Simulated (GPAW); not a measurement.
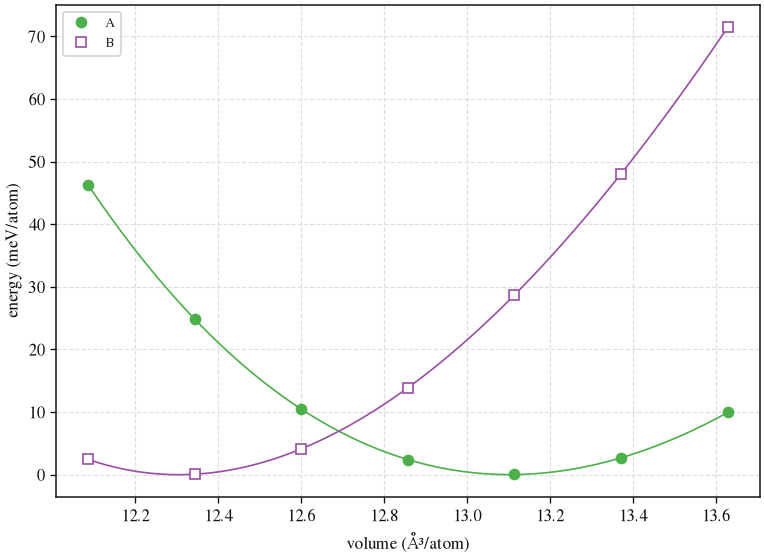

The figure shows the energy against volume, with one curve for each functional, for BaTiO₃ (space group Pm-3m). The labels are replaced by letters. In alphabetical order the cases are: LDA; PBE.

Calculation (GPAW 26.7.0): PAW DFT in plane waves, on a grid or in atomic orbitals, no spin polarisation; energies at scaled volumes of the given cell, shape and fractions fixed, counted from the fit's minimum, third-order Birch-Murnaghan fit. All runs: no spin polarisation.

- k mesh: 7×7×7
- occupations: Fermi–Dirac
- smearing width: 0.05 eV
- potentials: GPAW PAW data sets (gpaw data 1.2.1)
- wave cutoff: 800 eV

Q: Which letter stands for which functional?

A: A: PBE; B: LDA.

Timing: of two timed runs behind this (inputs of 5 atoms), the shorter took 4.5 min of wall time and the longer 4.8 min, on one thread of Arm Neoverse V2. The hosts were shared with other jobs.
